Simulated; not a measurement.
System: H2W4S8O (slab).

```cif
data_structure
_symmetry_space_group_name_H-M 'P 1'
_symmetry_Int_Tables_number 1
_cell_length_a 6.3144
_cell_length_b 6.3144
_cell_length_c 22.3353
_cell_angle_alpha 90.000
_cell_angle_beta 90.000
_cell_angle_gamma 120.000
_cell_volume 771.24
loop_
_atom_site_label
_atom_site_type_symbol
_atom_site_fract_x
_atom_site_fract_y
_atom_site_fract_z
_atom_site_occupancy
S1 S 0.66667 0.33333 0.35818 1
S2 S 0.66667 0.83333 0.35818 1
S3 S 0.16667 0.33333 0.35818 1
S4 S 0.16667 0.83333 0.35818 1
W1 W 0.33338 0.16715 0.42882 1
W2 W 0.33348 0.66623 0.42863 1
W3 W 0.83352 0.16673 0.42888 1
W4 W 0.83292 0.66652 0.42879 1
S5 S 0.66666 0.33333 0.49948 1
S6 S 0.66609 0.83308 0.49938 1
S7 S 0.16690 0.33388 0.49946 1
S8 S 0.16704 0.83287 0.49906 1
O1 O 0.02330 0.00566 0.62965 1
H1 H 0.07299 0.90879 0.60593 1
H2 H 0.86256 0.88678 0.64450 1
```

All numbers below come from an electronic-structure code, DFT PBE+D3(BJ), scalar-relativistic, plane waves, PAW.

Q: Predict the valence pseudo-density between the atoms.

A: O–H (0.97 Å): the density is about 3.7 e/Å³ at the midpoint.
W–S (2.41 Å): the density is about 0.63 e/Å³ at the midpoint.

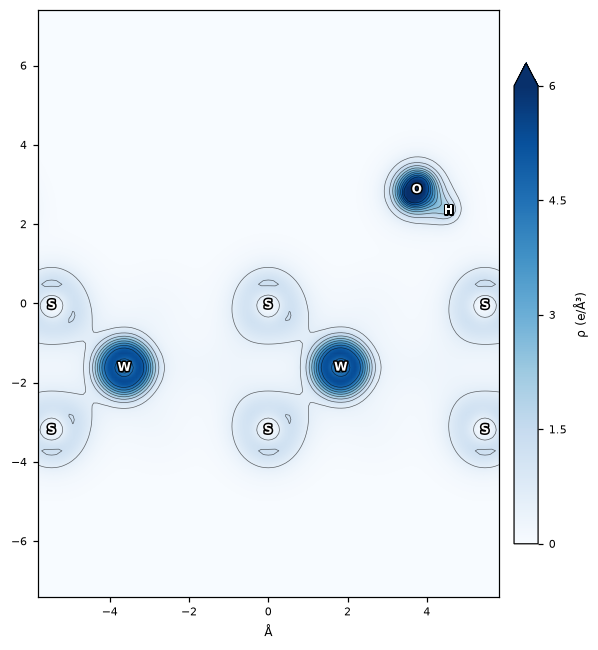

Computed valence pseudo-density on the (110) plane of the calculation cell, a cut from vacuum to vacuum. 

The density is the valence pseudo-density of a PAW calculation; it isn't the true density close to the nuclei.

A run of the PBE+D3(BJ) single point behind this (15 atoms in its input) took 21 s (wall time) on 2 threads of Arm Neoverse V1, with a peak memory of 1.1 GiB. The command was `dft run input.yaml --threads 2 --pin off --max-ram 5120MiB --backend cpu --events-out ev --progress --plain --runs-dir out`. The host was shared, and the program was a development build.
